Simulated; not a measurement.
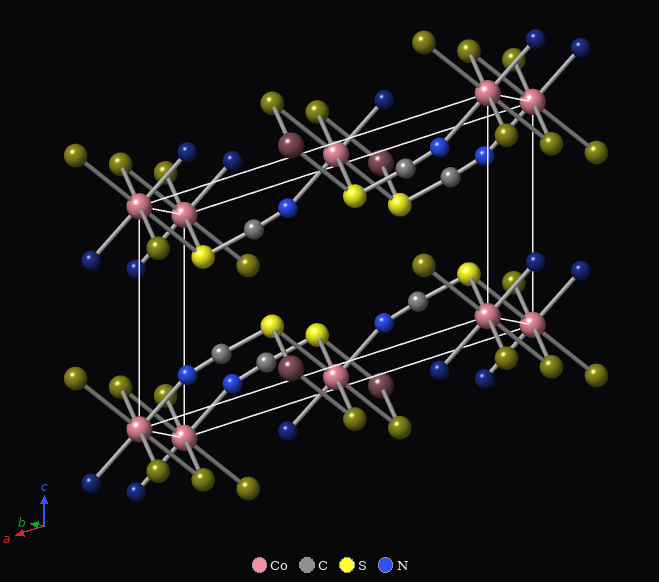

This ball-and-stick model is shown from a general direction. One conventional unit cell is framed, with atoms on its boundary repeated. Atoms of adjacent cells appear where they bond to atoms in the box, in fainter colours.

Size of the cell: a = 10.596 Å, b = 3.725 Å, c = 6.166 Å, α = 90.00°, β = 105.86°, γ = 90.00°.

**What ratio of elements does the structure have?**

CoC2S2N2. The cell holds 2 Co, 4 C, 4 S, 4 N, counting shared atoms by their share.

**What kind of lattice is this?**

Base-centred monoclinic.

**What is the Hermann-Mauguin symbol of the space group?**

C2/m (No. 12), with Co on 2a, C on 4i, S on 4i and N on 4i.

**Describe the environment of the S atoms.**

Two Co and one C in a trigonal pyramidal arrangement (about 2.6 Å to Co, 1.7 Å to C).

**What kind of network do the bonds form?**

The bonds build CoC2S2N2 layers parallel to (001).

The cell started as a measured structure from the Crystallography Open Database. Earlier steps of the study may have refined or changed the cell and positions. A calculation with the program used it as input.

At this level of theory the cell isn't at rest (force components up to 3.8 eV/Å), so its distances can differ from those at equilibrium, the more so the softer the solid.

Run time: the PBE+D3(BJ) single point behind this (7 atoms in its input) needed 32 s of wall time on one thread (processor not recorded). The program was a development build.
